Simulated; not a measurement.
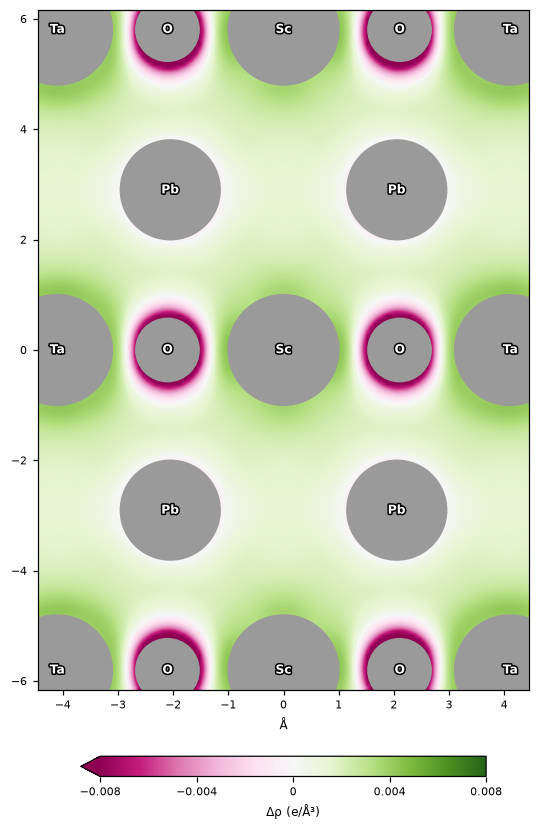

ScTaPb$_{2}$O$_{6}$: difference of two self-consistent densities at the same geometry, ρ(PBEsol) − ρ(PBE), on the (101) plane of the conventional cell. Grey discs cover the cores, where the PAW densities can't be compared. Cores are masked to 1.0 Å (Sc), 1.0 Å (Ta), 0.9 Å (Pb) and 0.6 Å (O).

Space group Fm-3m. Spin-orbit coupling, left out here, splits and shifts the levels of such heavy elements, by tenths of an eV up to several eV. The cell comes from a database of computed structures, not from a measurement.

Both runs: unnamed code, scalar-relativistic, plane waves and PAW, same cutoff, k-points and PAW files (made with PBE).

How does the change of level move the electrons?

Answer. Against PBE, and outside the masked cores, the largest gain lies in the shortest O–Sc contact, between the masked cores, and the largest loss lies at the edge of the masked core of O.
- Bader charges are Sc +2.06, Ta +2.89, Pb +1.37 and O −1.28 e with PBE and Sc +2.04, Ta +2.86, Pb +1.35 and O −1.27 e with PBEsol.
- At this volume the pressure is −1 GPa with PBE and −7 GPa with PBEsol.
- The gap on the mesh is 2.59 eV with PBE and 2.49 eV with PBEsol.

Run times: 120 s (PBEsol) and 2 min (base cell), on 2 threads of AMD EPYC (Zen 3), with other jobs on the host.
